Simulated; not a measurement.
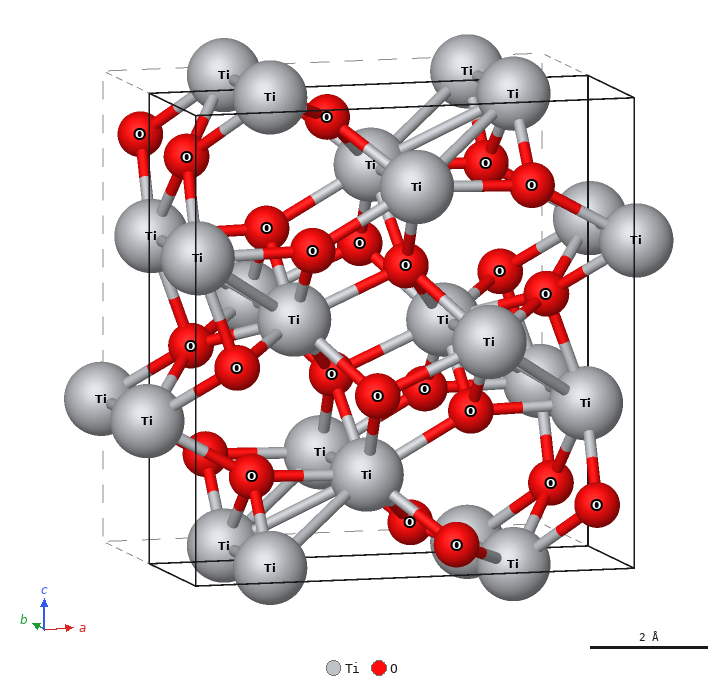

Ball-and-stick representation of a periodic structure, projected slightly off an axis. A block of 1×2×1 cells is shown, with one conventional unit cell in solid outline.

The formula is Ti$_{2}$O$_{3}$. It is primitive orthorhombic, space group Pnma (No. 62). In the cell are 8 Ti, 12 O, which makes 4 formula units. The numbers of neighbours within bonding distance are Ti 11 and O 4 to 5 (mean 4.7). Some metal-metal contacts may not be counted.

It goes back to a structure listed in the Materials Project. The atoms were relaxed in a fixed cell with the program, DFT r2SCAN, scalar-relativistic, plane waves, PAW.

Cost: the r2SCAN relaxation behind this took 7.3 min of wall time on 4 threads of Intel Xeon at 2.5 GHz (Skylake/Cascade Lake). Shared host; development build.
